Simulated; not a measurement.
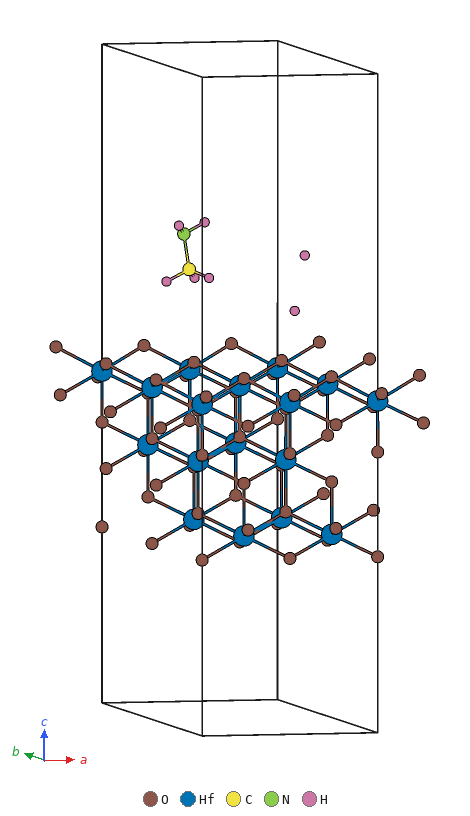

A ball-and-stick rendering, viewed from the side at a slight tilt. The simulation cell is drawn as a box. Some neighbours outside the box are added.

Hf$_{12}$H$_{5}$CNO$_{24}$, a = 7.21 Å, b = 7.21 Å, c = 27.71 Å, α = 90.00°, β = 90.00°, γ = 120.00°.

Theory: DFT PBE, scalar-relativistic, plane waves, PAW. Numerical settings: a kinetic-energy cutoff of 420 eV, a 3×3×1 mesh of k-points, Gaussian smearing of 0.05 eV, no spin polarisation.

Is it conducting or gapped at this level?

A semiconductor at this level, with a gap of 2.73 eV on the k-mesh (the true edges may lie between mesh points, so the gap can be somewhat smaller).

It derives from a structure based on an entry of the Crystallography Open Database, from which, or from its relaxed cell, a slab was cut and an adsorbate added. The atoms were relaxed in a fixed cell with the program, DFT PBE, scalar-relativistic, plane waves, PAW, but for 16 held in place.

Some atoms or directions were held in place while the rest relaxed, and force components of up to 0.9 eV/Å remain.

The PBE relaxation behind this (43 atoms in its input) took 5.4 min (wall time) on 4 threads of AMD EPYC 9R45 (Zen 5), with a peak memory of 6.4 GiB. The command was `dft run input.yaml --threads 4 --pin off --max-ram 10240MiB --backend cpu --events-out ev --progress --plain --runs-dir out`. The host was shared, and the program was a development build.
